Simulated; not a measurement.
InAs (space group F-43m, No. 216). Coordinates: a calculation's input that goes back to an entry of the Crystallography Open Database (an earlier step may have relaxed or displaced it).

```xyz
8
Lattice="6.0480 0.0000 0.0000 0.0000 6.0480 0.0000 0.0000 0.0000 6.0480" Properties=species:S:1:pos:R:3 pbc="T T T"
In    0.0000    0.0000    0.0000
As    1.5120    1.5120    1.5120
In    0.0000    3.0240    3.0240
As    1.5120    4.5360    4.5360
In    3.0240    0.0000    3.0240
As    4.5360    1.5120    4.5360
In    3.0240    3.0240    0.0000
As    4.5360    4.5360    1.5120
```

Describe the stacking along [111], with columns A (0, 0), B (1/3, 2/3), C (2/3, 1/3) of the hexagonal mesh spanned by (a − b)/2 and (b − c)/2.

In(A) – As(A) – In(B) – As(B) – In(C) – As(C) (six layers in 10.48 Å).

As layers alone: ABC, the cubic close-packed type.

In: three tetrahedral sites in each hexagonal cell.

Polytype symbol 3C, the symbol of a tetrahedral polytype (number of double layers in the repeat and lattice).

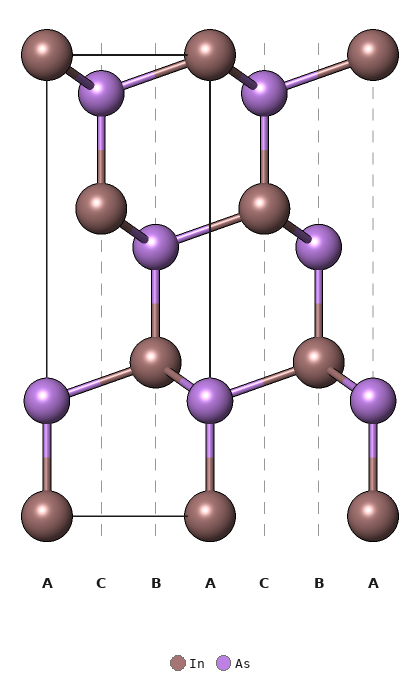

Projection along an edge of the hexagonal mesh, stacking direction [111] upwards. The dashed lines mark the three columns A (0, 0), B (1/3, 2/3) and C (2/3, 1/3). The box is the hexagonal cell of the face-centred cubic lattice. The sequence starts with the first layer at or above the cell's origin.

Cost: a run of the PBE single point behind this (2 atoms in its input) took 26 s on one thread of Intel Xeon at 2.7 GHz, with a peak memory of 0.46 GiB. Launch command: `dft run input.yaml --threads 1 --pin off --max-ram 2560MiB --backend cpu --events-out ev --progress --plain --runs-dir out`. The host was shared, so the time is rough. The program was a development build.
